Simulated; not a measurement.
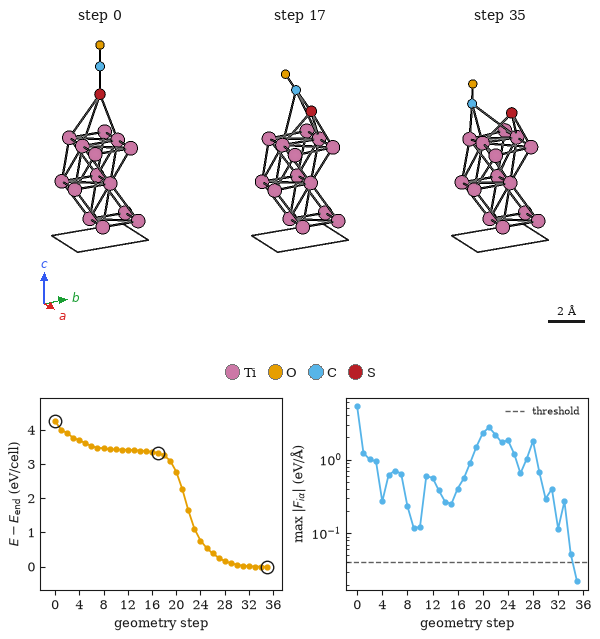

Frames of a constrained relaxation of a slab of composition Ti₁₂CSO (cut from the Fm-3m phase), marked on the history of the run. The picture is a ball-and-stick view of the cell of the calculation, outlined in the plane, without the vacuum (origin shifted), seen slightly off an axis.

Case: 1 COS a cell, donor, over a bridge Ti-Ti site. The slab is the (1 1 1) face of Ti with COS on it. 4 atoms are held fixed.

Level of theory: DFT PBE+D3(BJ), scalar-relativistic, plane waves, PAW.

The input:
```yaml
crystal:
  lattice:
    - [5.7102790045, 0.0, 0.0]
    - [-2.8551395022, 4.9452466806, 0.0]
    - [0.0, 0.0, 25.5113232833]
  atoms:
    - { symbol: Ti, position: [0.3333333333, 0.1666666667, 0.3135862422] }
    - { symbol: Ti, position: [0.3333333333, 0.6666666667, 0.3135862422] }
    - { symbol: Ti, position: [0.8333333333, 0.1666666667, 0.3135862422] }
    - { symbol: Ti, position: [0.8333333333, 0.6666666667, 0.3135862422] }
    - { symbol: Ti, position: [0.6666666667, 0.3333333333, 0.4016559772] }
    - { symbol: Ti, position: [0.6666666667, 0.8333333333, 0.4016559772] }
    - { symbol: Ti, position: [0.1666666667, 0.3333333333, 0.4016559772] }
    - { symbol: Ti, position: [0.1666666667, 0.8333333333, 0.4016559772] }
    - { symbol: Ti, position: [0.0, 0.5, 0.4895470411] }
    - { symbol: Ti, position: [0.0, 0.0, 0.4895470411] }
    - { symbol: Ti, position: [0.5, 0.5, 0.4895470411] }
    - { symbol: Ti, position: [0.5, 0.0, 0.4895470411] }
    - { symbol: O, position: [0.5, 0.75, 0.7117581721] }
    - { symbol: C, position: [0.5, 0.75, 0.6632503003] }
    - { symbol: S, position: [0.5, 0.75, 0.6000861915] }
basis:
  ecutwfc: 420
kpoints:
  mp_grid: { grid: [4, 4, 1] }
hamiltonian:
  xc: pbe
  dispersion: d3bj
scf:
  occupations: { method: gaussian, width: 0.1 }
output:
  forces: true
  eigenvalues: true
  write_density: true
  write_potential: true
  elf: true
  volumetric_format: npy
relax:
  adjacent_minimum: "off"
  f_tol: 0.04
  max_steps: 100
  constraints: [{ sites: [0, 1, 2, 3] }]
efield:
  axis: 3
  dipole_correction: true
  ramp_width: 0.04
```

Command:
```bash
dft run input.yaml --threads 4 --pin off --max-ram 10240MiB --backend cpu --events-out ev --progress --plain --runs-dir out
```

**Describe the path.**

Over 35 geometry steps the energy falls by 4.261 eV per cell of the calculation. The largest force component left free by the constraints goes from 5.3 to 0.022 eV/Å. The largest moves, 3.34 Å, are those of O13 and C14. O13 goes at 41° to the normal (−c side). By element the largest moves are O 3.34 Å, C 3.32 Å, S 1.35 Å, Ti 0.17 Å. The cell stays as it was. Near-neighbour distances that change, for instance: Ti9–C14 5.075 → 2.079 Å, C14–S15 1.611 → 3.195 Å, Ti11–C14 4.656 → 3.196 Å, Ti10–S15 3.751 → 2.363 Å. New near contacts form: Ti10–S15 (3.75 → 2.36 Å), Ti9–C14 (5.07 → 2.08 Å). Near contacts open: C14–S15 (1.61 → 3.20 Å). From step 0 to 17: O13 moves most (2.17 Å), energy −0.938 eV per cell of the calculation. From step 17 to 35: C14 moves most (2.19 Å), energy −3.324 eV per cell of the calculation.

Limits of the set-up: the periodic images lie only 5.7 Å apart, so the values are limited by the cell's size.

Run time: the PBE+D3(BJ) relaxation behind this (15 atoms in its input) took 17 min (wall time) on 4 threads of Arm Neoverse N1, with a peak memory of 2 GiB. The host was shared, so the time is rough. The program was a development build.
